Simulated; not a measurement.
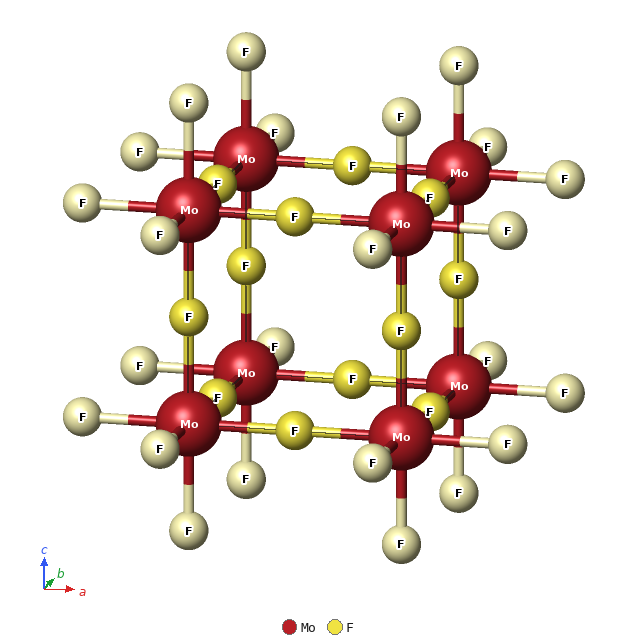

We look at a ball-and-stick model of the crystal slightly off an axis. Lines trace the edges of the conventional unit cell. Every bond is drawn to its end, so some atoms lie outside the box, in fainter colours.

Bonds are drawn for F–Mo up to 2.60 Å (cut-off distances).

### Work out the formula from the picture.

MoF3. The cell holds 1 Mo, 3 F, counting shared atoms by their share.

### What kind of lattice is this?

Primitive cubic.

### What space-group symmetry does the structure have?

Pm-3m (No. 221), with Mo on 1a and F on 3d.

### Which atoms are bonded to F?

Each F has two Mo in a linear arrangement.

### How do the bonded atoms link up through the crystal?

The bonds build a three-dimensional framework.

The initial geometry was a structure based on an entry of the Crystallography Open Database. Cell shown after relaxation with the program, DFT PBE, scalar-relativistic, plane waves, PAW.

Run time: the PBE cell relaxation behind this (4 atoms in its input) took 35 s on one thread (processor not recorded). The program was a development build.
